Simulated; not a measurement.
**Hf₁₆NO₃₂: single-point calculation (part 1 of 2)**

- system: Hf₁₆NO₃₂ (defect cell, 49 atoms in the cell)
- method: DFT PBE, scalar-relativistic, plane waves, PAW, spin-polarised

The structure derives from a Materials Project entry.

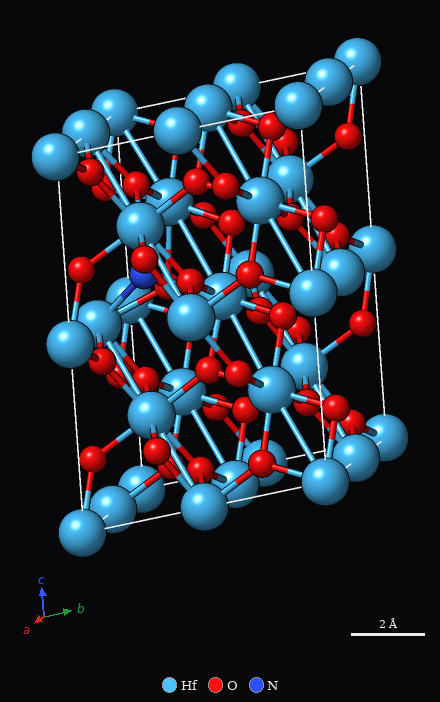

The input geometry (ball-and-stick view of the cell of the calculation, seen slightly off an axis). An atom can appear more than once, as a periodic image.

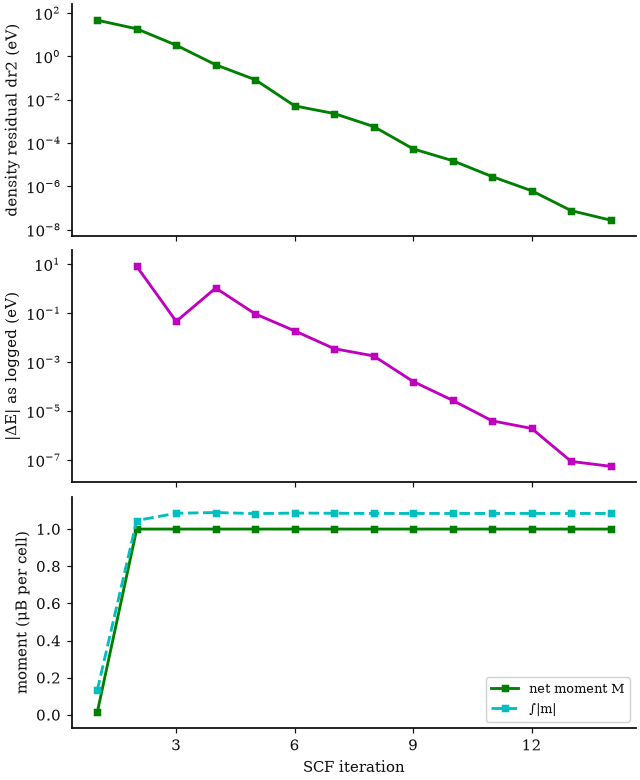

Convergence of the self-consistent field: density residual dr2, size of the energy change and magnetic moment against the SCF iteration. The residual falls at every step. The net moment goes from 0.0 to 1.0 μB per cell.

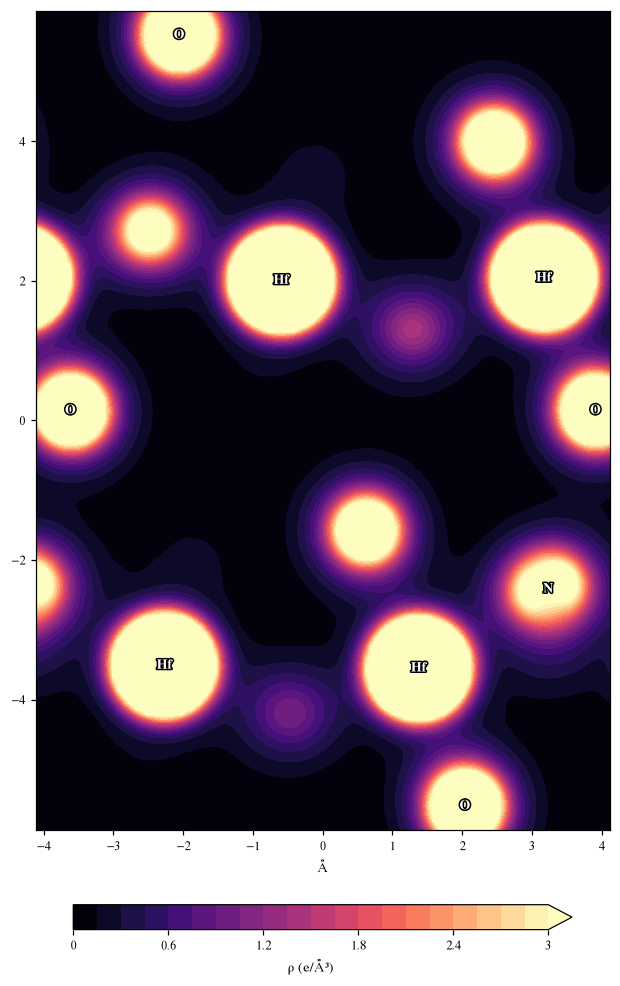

Valence pseudo-density on the (100) plane of the calculation cell. Hf–N (2.17 Å): the density is about 0.66 e/Å³ at the midpoint. Hf–O (2.06 Å): the density is about 0.84 e/Å³ at the midpoint. Hf–O (2.09 Å): ρ at the midpoint is about 0.76 e/Å³. Away from the nuclei the density in this plane falls to 0.02 e/Å³ at its lowest. The plotted fields are those of the smooth pseudo-waves, so they aren't physical inside the PAW spheres.

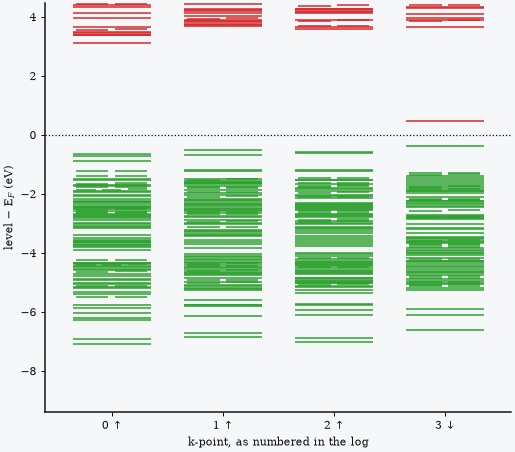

Kohn–Sham levels near the Fermi level (dotted) at the few k-points that the log prints; levels within 0.02 eV of each other stand side by side. Among these points the highest filled and lowest empty levels are 0.84 eV apart; the gap on the full mesh, 0.70 eV, has an edge at a point that isn't printed.

These pictures come from the run below.

## Input
```yaml
crystal:
  lattice:
    - [-4.813533, -4.813533, 3.205415]
    - [-4.813533, 4.813533, 3.205415]
    - [-9.627066, 0.0, -6.410831]
  atoms:
    - { symbol: Hf, position: [0.0043418896, -0.0051549092, 0.0011619118] }
    - { symbol: Hf, position: [0.2477626634, 0.2532546788, 0.7580124963] }
    - { symbol: Hf, position: [0.5018281105, 0.5009701916, 0.0029195599] }
    - { symbol: Hf, position: [0.5064769484, 0.5053912327, 0.5027581717] }
    - { symbol: Hf, position: [0.7577258884, 0.7419713756, 0.2510563792] }
    - { symbol: Hf, position: [0.7517741305, 0.7486853423, 0.7520570263] }
    - { symbol: Hf, position: [0.0027050948, 0.0002316573, 0.5019737351] }
    - { symbol: Hf, position: [0.2527797153, 0.2512955352, 0.2528424739] }
    - { symbol: Hf, position: [0.7444047962, 0.2530276151, 0.7509659074], spin: 0.2 }
    - { symbol: Hf, position: [0.0119702638, 0.4995365601, 0.5057225645] }
    - { symbol: Hf, position: [0.2519477759, 0.7488268855, 0.7516458217] }
    - { symbol: Hf, position: [0.2503174897, 0.7529516384, 0.251742659] }
    - { symbol: Hf, position: [0.5072047458, -0.0009721901, 0.005201981] }
    - { symbol: Hf, position: [0.5059252782, -0.0086673964, 0.4992649693] }
    - { symbol: Hf, position: [0.7542259013, 0.2450303659, 0.2506831485] }
    - { symbol: Hf, position: [0.0029392278, 0.4975176532, 0.0019845783] }
    - { symbol: O, position: [0.6757007891, 0.477687442, 0.8308409977] }
    - { symbol: O, position: [0.9289043232, 0.7296468798, 0.5793052792] }
    - { symbol: O, position: [0.1806468962, 0.9788735036, 0.8249889975] }
    - { symbol: O, position: [0.1739175511, 0.9821046109, 0.3267193589] }
    - { symbol: O, position: [0.4283479419, 0.2286888206, 0.0803798493] }
    - { symbol: O, position: [0.3516031853, 0.2489950103, 0.5460056799], spin: 0.17 }
    - { symbol: O, position: [0.674240798, 0.471500668, 0.3307081537] }
    - { symbol: O, position: [0.929332909, 0.7250428577, 0.0773540969] }
    - { symbol: O, position: [0.7779140094, 0.0753059461, 0.9234192764] }
    - { symbol: O, position: [0.0150581164, 0.3287771603, 0.6844281764] }
    - { symbol: O, position: [0.2741862001, 0.5742564472, 0.9256231288] }
    - { symbol: O, position: [0.2764227512, 0.5935219526, 0.4252190758] }
    - { symbol: O, position: [0.5254446274, 0.8229842899, 0.1786446235] }
    - { symbol: O, position: [0.5259997992, 0.8084665592, 0.674357561] }
    - { symbol: O, position: [0.7797989749, 0.0683650825, 0.4208611003] }
    - { symbol: O, position: [0.0248050884, 0.3256727391, 0.1756015294] }
    - { symbol: O, position: [0.4728783897, 0.1806743765, 0.8392176697], spin: 0.2 }
    - { symbol: O, position: [0.7369189284, 0.4379512522, 0.5774667412] }
    - { symbol: O, position: [0.9809401082, 0.6707581668, 0.8284770192] }
    - { symbol: O, position: [0.9825152371, 0.6682053041, 0.3300052692] }
    - { symbol: O, position: [0.2338463543, 0.9242458782, 0.0762714415] }
    - { symbol: O, position: [0.2333164478, 0.9149293608, 0.576722577] }
    - { symbol: O, position: [0.4861312389, 0.164445868, 0.3239536907] }
    - { symbol: O, position: [0.7318520925, 0.4234890674, 0.0779837472] }
    - { symbol: O, position: [0.8263382732, 0.0228784932, 0.6758384623], spin: 0.2 }
    - { symbol: O, position: [0.0795913067, 0.272122328, 0.4279228259] }
    - { symbol: O, position: [0.3249727884, 0.518815851, 0.6745210015] }
    - { symbol: O, position: [0.3290482413, 0.522219458, 0.1773085026] }
    - { symbol: O, position: [0.5784243524, 0.7733245971, 0.9254093381] }
    - { symbol: O, position: [0.5875998276, 0.7658990141, 0.4249251431] }
    - { symbol: O, position: [0.8320338729, 0.0157891255, 0.1741714113] }
    - { symbol: O, position: [0.0793517267, 0.2675169202, 0.9281047746] }
    - { symbol: "N", position: [0.5011596105, 0.191305596, 0.6027257265], spin: 0.28 }
magnetization:
  spin_polarized: true
basis:
  ecutwfc: 420
  fft_grid_basis: typed
kpoints:
  mp_grid: { grid: [2, 2, 1] }
hamiltonian:
  xc: pbe
  pseudopotentials: { kind: paw }
scf:
  occupations: { method: gaussian, width: 0.05 }
output:
  forces: true
  stress: false
  eigenvalues: true
  bader: true
  write_density: true
  volumetric_format: npy
  populations: true
```

Run as:
```bash
dft run input.yaml --threads 4 --pin off --max-ram 10240MiB --backend cpu --events-out ev --progress --plain --runs-dir out
```

## Output
```
Engine: dft, aarch64-unknown-linux-gnu
Pseudopotentials: kind: paw
Pseudopotential: Hf, paw, valence charge 26, recommended cutoff 420 eV (normal), Hf.paw
Pseudopotential: O, paw, valence charge 6, recommended cutoff 420 eV (normal), O.paw
Pseudopotential: N, paw, valence charge 5, recommended cutoff 420 eV (normal), N.paw
Functional definition: PBE
  parameter kappa = 0.804
  parameter beta = 0.06672455060314922
  exchange = pbe_x(kappa = kappa, mu = beta*pi^2/3)
  correlation = pbe_c(beta = beta)
Crystal: 49 atoms, lattice volume = 594.158 Å³
Basis set: ecut = 420 eV, 11539 PW (Γ), exchange–correlation on 108×108×160 points (8 copies of the dense FFT grid, shifted against one another)
Bands: 369, of which v1, the nominal top of the filled ones, is band 307 counted from 1 (306 counted from 0)
Symmetry: 1 space group operations
Space group: P1 (ITA 1), of the structure as read, at distance tolerance 8.4e-5 Å
Magnetic group: BNS 1.1 (UNI 1), of the structure as read, at distance tolerance 8.4e-5 Å
k-points: 4
Non-local potential: Hf, projectors of the file, l = 0: 3, l = 1: 2, l = 2: 2, l = 3: 3
Non-local potential: O, projectors of the file, l = 0: 2, l = 1: 2, l = 2: 1
Non-local potential: N, projectors of the file, l = 0: 2, l = 1: 2, l = 2: 1
PAW form: soft (Blöchl's): semilocal exchange-correlation on the pseudo side does not see the compensation charge
PAW one-centre angular grid: Hf, 590 points (default); XC on 64 Gauss nodes
PAW one-centre angular grid: O, 110 points (default); XC on 64 Gauss nodes
PAW one-centre angular grid: N, 110 points (default); XC on 64 Gauss nodes
Initial density: superposition of atomic densities (chi_scale 0.1, normalization cell, long waves kept (reshape's long-wave potential 0.10 eV rms))
Starting moments: Σ|m| = 1.05 μB on 5 of 49 sites
Initial wavefunctions: pseudopotential atomic-orbital guess
Functional: x = pbe(κ = 0.804, μ = 0.2195149727645171), c = pbe(β = 0.06672455060314922)
SCF iter   1: F=—  HF=-270170.769047 eV  |F-HF|=—  |Δ(HF+E_count)|=         —  Δρ=4.51e-2 (↑4.51e-2 ↓4.27e-2)  dr2=4.59e1  dr2_m=1.20e-1  M=0.013 μB ∫|m|=0.132 μB  β_m=0.30  ethr=3.10e-3  ⟨swp⟩=5.0  Hψ=8684  notcnv=0  defer=114
Mixer restart at iter 1: flushing history
preconditioner: auto → Resta (q_TF=auto, 2.743 Å⁻¹)  ε∞=4.8  [insulator: Δε(μ)=0.142 eV  Ē_g=18.739 eV  σ=0.050 eV  W_gap=0.95  n_scr=206 (ndim 8)  ℏωp=36.7 eV  f_vac=0.004  D(μ)=0.93/eV (n_scr^D=0)  ε∞_Penn≈4.8]
spin=Collinear: Resta preconditioning applied to the charge; magnetization (m = ρ↑ − ρ↓) channel mixes plain (no charge-response kernel on spin).
SCF iter   2: F=—  HF=-270162.798869 eV  |F-HF|=—  |Δ(HF+E_count)|=    7.97e0  Δρ=2.89e-2 (↑2.83e-2 ↓2.89e-2)  dr2=1.84e1  dr2_m=2.41e-1  M=1.000 μB ∫|m|=1.046 μB  β_m=0.49  ethr=3.10e-3  ⟨swp⟩=2.0  Hψ=5402  notcnv=0  defer=438
SCF iter   3: F=—  HF=-270162.844180 eV  |F-HF|=—  |Δ(HF+E_count)|=   4.53e-2  Δρ=1.19e-2 (↑1.15e-2 ↓1.19e-2)  dr2=3.22e0  dr2_m=1.70e-2  M=1.000 μB ∫|m|=1.085 μB  β_m=0.58  ethr=3.01e-3  ⟨swp⟩=2.2  Hψ=4939  notcnv=0  defer=428
SCF iter   4: F=—  HF=-270163.888240 eV  |F-HF|=—  |Δ(HF+E_count)|=    1.04e0  Δρ=4.67e-3 (↑4.43e-3 ↓4.67e-3)  dr2=4.02e-1  dr2_m=1.02e-2  M=1.000 μB ∫|m|=1.089 μB  β_m=0.66  ethr=5.26e-4  ⟨swp⟩=2.5  Hψ=5811  notcnv=0  defer=433
SCF iter   5: F=—  HF=-270163.979768 eV  |F-HF|=—  |Δ(HF+E_count)|=   9.15e-2  Δρ=1.99e-3 (↑1.79e-3 ↓1.99e-3)  dr2=8.25e-2  dr2_m=1.08e-3  M=1.000 μB ∫|m|=1.083 μB  β_m=0.76  ethr=6.55e-5  ⟨swp⟩=2.0  Hψ=4849  notcnv=0  defer=433
SCF iter   6: F=—  HF=-270163.998405 eV  |F-HF|=—  |Δ(HF+E_count)|=   1.86e-2  Δρ=4.90e-4 (↑4.90e-4 ↓4.86e-4)  dr2=5.10e-3  dr2_m=5.25e-5  M=1.000 μB ∫|m|=1.086 μB  β_m=0.76  ethr=1.35e-5  ⟨swp⟩=2.0  Hψ=5465  notcnv=0  defer=433
SCF iter   7: F=—  HF=-270164.001894 eV  |F-HF|=—  |Δ(HF+E_count)|=   3.49e-3  Δρ=3.28e-4 (↑3.18e-4 ↓3.28e-4)  dr2=2.26e-3  dr2_m=6.76e-6  M=1.000 μB ∫|m|=1.085 μB  β_m=0.82  ethr=8.32e-7  ⟨swp⟩=2.0  Hψ=5740  notcnv=0  defer=433
SCF iter   8: F=—  HF=-270164.003658 eV  |F-HF|=—  |Δ(HF+E_count)|=   1.76e-3  Δρ=1.70e-4 (↑1.58e-4 ↓1.70e-4)  dr2=5.69e-4  dr2_m=4.45e-6  M=1.000 μB ∫|m|=1.084 μB  β_m=0.77  ethr=3.68e-7  ⟨swp⟩=2.0  Hψ=5364  notcnv=0  defer=433
SCF iter   9: F=—  HF=-270164.003817 eV  |F-HF|=—  |Δ(HF+E_count)|=   1.59e-4  Δρ=5.31e-5 (↑5.31e-5 ↓5.25e-5)  dr2=5.28e-5  dr2_m=2.55e-6  M=1.000 μB ∫|m|=1.084 μB  β_m=0.77  ethr=9.28e-8  ⟨swp⟩=2.0  Hψ=5400  notcnv=0  defer=433
SCF iter  10: F=—  HF=-270164.003844 eV  |F-HF|=—  |Δ(HF+E_count)|=   2.71e-5  Δρ=2.99e-5 (↑2.99e-5 ↓2.97e-5)  dr2=1.51e-5  dr2_m=3.40e-7  M=1.000 μB ∫|m|=1.084 μB  β_m=0.75  ethr=8.61e-9  ⟨swp⟩=2.0  Hψ=5404  notcnv=0  defer=433
SCF iter  11: F=—  HF=-270164.003848 eV  |F-HF|=—  |Δ(HF+E_count)|=   3.95e-6  Δρ=1.05e-5 (↑1.03e-5 ↓1.05e-5)  dr2=2.78e-6  dr2_m=5.72e-8  M=1.000 μB ∫|m|=1.084 μB  β_m=0.82  ethr=2.47e-9  ⟨swp⟩=2.0  Hψ=5372  notcnv=0  defer=433
SCF iter  12: F=—  HF=-270164.003850 eV  |F-HF|=—  |Δ(HF+E_count)|=   1.94e-6  Δρ=5.78e-6 (↑5.42e-6 ↓5.78e-6)  dr2=6.18e-7  dr2_m=4.94e-9  M=1.000 μB ∫|m|=1.084 μB  β_m=0.73  ethr=4.53e-10  ⟨swp⟩=2.0  Hψ=5403  notcnv=0  defer=433
SCF iter  13: F=—  HF=-270164.003850 eV  |F-HF|=—  |Δ(HF+E_count)|=   8.72e-8  Δρ=2.16e-6 (↑1.88e-6 ↓2.16e-6)  dr2=7.47e-8  dr2_m=2.18e-9  M=1.000 μB ∫|m|=1.084 μB  β_m=0.80  ethr=1.01e-10  ⟨swp⟩=2.0  Hψ=5396  notcnv=0  defer=433
SCF iter  14: F=-270164.003850 eV  HF=-270164.003850 eV  |F-HF|=7.28e-9  |Δ(HF+E_count)|=   5.52e-8  Δρ=1.19e-6 (↑1.08e-6 ↓1.19e-6)  dr2=2.72e-8  dr2_m=2.65e-10  M=1.000 μB ∫|m|=1.084 μB  ethr=1.22e-11  ⟨swp⟩=9.8  Hψ=13889  notcnv=0
SCF 1 converged in 14 iterations: F = -270164.003850 eV  dr2 = 2.72e-8
  greatest PAW one-centre occupation: 0.999 electrons in one spin orbital (limit 2), on the Hf atom at site 15 (counted from 0), in its partial waves of l = 0
SCF converged after 14 iterations
Magnetization: 1.0000 μB (307.0000 up, 306.0000 down)
Absolute magnetization: 1.0878 μB (∫|ρ↑−ρ↓|, with the PAW one-centre terms)
Spin contamination: 0.0029 ħ² per cell (⟨S²⟩ above its minimum at these occupations)
Per-site moments (μB) at R_I (Å): [(9.76090851637916e-5, 0.8530933070891245), (0.008034792158770716, 0.8338066973291388), (9.757364448864506e-5, 0.8537608276382574), (0.007336871667546997, 0.8340101574030542), (-1.943690617941221e-5, 0.8528212156482661), (4.529812259390964e-5, 0.8537648325390143), (7.288640371259182e-5, 0.8543971771047125), (0.00014991317925468065, 0.8548495883531911), (0.0008182673462950778, 0.8550555870430578), (0.0007701446635216684, 0.8531971119430641), (-9.726912100811208e-5, 0.851199046113148), (0.00034736175273564267, 0.8478886161123328), (0.0004992740941610509, 0.848489240973981), (-0.0043617864577911196, 0.8420520620558924), (6.963144539525483e-5, 0.8513095497045652), (1.3036749519273073e-5, 0.8505645452021603), (0.002892761320826417, 0.8537608276382574), (0.0029066195851211165, 0.8531971119430641), (0.0009769522963295816, 0.8520984274244857), (0.00216686540247826, 0.8540249006269479), (0.0008612394472419479, 0.8560615458287885), (0.1677916111409757, 0.5799403909428444), (-0.0003095831679385901, 0.856724812681322), (2.355476386018976e-5, 0.8505645452021603), (0.0008139904192487455, 0.854249034163183), (0.021448923850901573, 0.8550555870430578), (0.00019544524926746248, 0.8563523978933534), (0.018195629475344796, 0.8478886161123328), (0.0004550457983683571, 0.8559726675508935), (0.018906270512345957, 0.851199046113148), (0.02158507171219681, 0.8513095497045652), (0.00014692560981426436, 0.8564799204291718), (0.027338339813340277, 0.848489240973981), (0.03181951654882899, 0.8542555141361358), (0.0001568883493259974, 0.857568320380131), (0.0006446493546409167, 0.8530809518448559), (0.0006923017545327745, 0.8555383747467101), (0.0019281801262543226, 0.8534714813339532), (0.002268663965870452, 0.8535046314749705), (7.041219872804876e-5, 0.8556726843475092), (-0.00035185248628470206, 0.8574453061647146), (0.0006271076681678025, 0.8575466710496915), (-0.00021260166878429528, 0.8461629020225924), (0.00015778785205803838, 0.8570134624959319), (0.0008556420236307472, 0.8582080479613208), (0.0022537057108881443, 0.8340101574030542), (0.0010727364586941692, 0.853894968710206), (0.0037759070774396725, 0.8338066973291388), (0.27867963294593195, 0.5799403909428444)]
Free energy (F): -270164.003850 eV
Harris-Foulkes:  -270164.003850 eV  (|F-HF|=7.28e-9)
Internal energy: -270164.003850 eV  (E = F + TS)
E sigma→0 (E₀):  -270164.003850 eV
Fermi energy:    13.677770 eV
--- Per-component energies (eV) ---
  E_band       = -695.653207
  E_kinetic    = 12503.612519
  E_local      = -103097.850829  (includes V_loc(G=0)·N_el)
  E_nonlocal   = -18295.054814
  E_hartree    = 46969.139518
  E_xc         = -7226.695171
  E_vxc        = -7354.269640  (∫ρ·V_xc dr)
  E_paw        = -116035.748584  (= ΣΔE_a)
  E_vpaw       = 21609.554605  (= ΣTr[D̂ρ^β])
  E_aug_tail   = 0.080189  (compensation charges beyond the density's cutoff)
  E_ewald      = -84981.486677
  E_smearing   = -0.000000  (= −TS)
  E_closure    = -0.000000  (closes the sum)
  Σ components = -270164.003850   (vs F -270164.003850, Δ=0.00e0)
```

Cost: the run behind this (49 atoms in its input) needed 5.8 min on 4 threads of Arm Neoverse N1, with a peak memory of 4.1 GiB. The host was shared, and the program was a development build.
